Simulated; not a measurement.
The calculation's input:

```
crystal:
  lattice:
    - [4.613777, 0.0, 0.0]
    - [0.0, 9.563279, 0.0]
    - [0.0, 0.0, 3.119862]
  atoms:
    - { symbol: Al, position: [0.982975, 0.824573, 0.0] }
    - { symbol: Al, position: [0.017025, 0.175427, 0.0] }
    - { symbol: Al, position: [0.482975, 0.675427, 0.5] }
    - { symbol: Al, position: [0.517025, 0.324573, 0.5] }
    - { symbol: O, position: [0.5, 0.5, 0.5] }
    - { symbol: O, position: [0.123635, 0.75305, 0.5] }
    - { symbol: O, position: [0.376365, 0.25305, 0.0] }
    - { symbol: O, position: [0.623635, 0.74695, 0.0] }
    - { symbol: O, position: [0.0, 0.0, 0.0] }
    - { symbol: O, position: [0.876365, 0.24695, 0.5] }
hamiltonian:
  xc: pbe
  pseudopotentials: { kind: paw }
kpoints:
  mp_grid: { grid: [6, 3, 9] }
scf:
  occupations: { method: fermi_dirac, width: 0.05 }
basis:
  ecutwfc: "250 eV"
output:
  forces: true
  stress: true
  eigenvalues: true
  write_density: true
  write_potential: true
  elf: true
  volumetric_format: npy
```

Run with:

```sh
dft run input.yaml --threads 4 --pin off --max-ram 11264MiB --backend cpu --events-out ev --progress --plain --runs-dir out
```

Below, planes, directions and counts refer to the conventional cell (a = 4.61 Å, b = 9.56 Å, c = 3.12 Å, α = 90.00°, β = 90.00°, γ = 90.00°).

Space group Pnnm; a cell that goes back to a database of computed crystals (as listed there, or changed since), not necessarily the ambient phase; computed pressure about 2 GPa in this cell; the program warned that the cutoff is below the recommended one.

Level of theory: Kohn-Sham DFT of a periodic cell, PBE, built-in PAW.

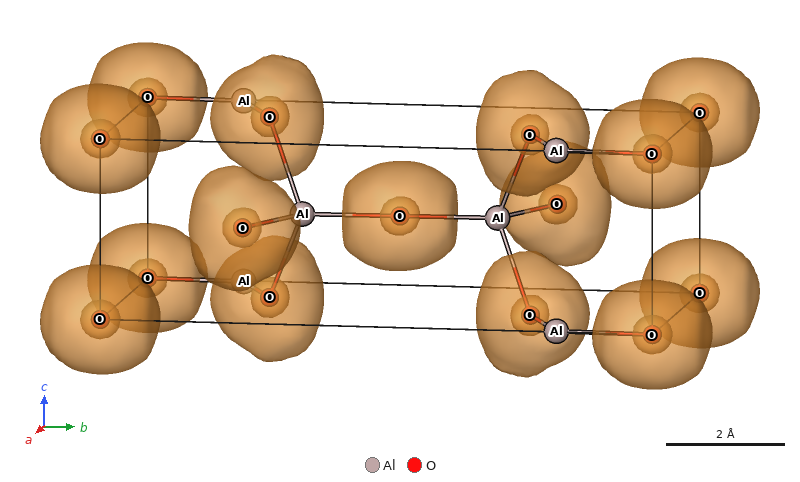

Al2O3. Isosurface of the electron localisation function at 0.65 (orange), seen slightly off an axis. Only the valence region is drawn (cores and ρ < 0.01 e/Å³ removed). Sticks mark near contacts.

Core electrons are frozen (PAW), and the valence fields are smoothed inside the atomic spheres.

**Identify the bonds, lone pairs and shells in this picture.**

The ELF exceeds this value in six regions on O in which the atom's valence shell and bonds are merged, counted in one cell of 10 atoms. Regions shared between cells count once. Profiles from the grid: Al–O (1.68 Å): the ELF peaks at about 0.85 in the valence shell of O, 0.6 Å from its nucleus, and is about 0.80 at the midpoint. Al–O (1.82 Å): the ELF peaks at about 0.85 in the valence shell of O, 0.7 Å from its nucleus, and is about 0.80 at the midpoint.

A run of the PBE single point behind this (10 atoms in its input) took 1.7 s of wall time on 4 threads of Arm Neoverse V2, with a peak memory of 0.38 GiB. The host was shared, so the time is rough. The program was a development build.
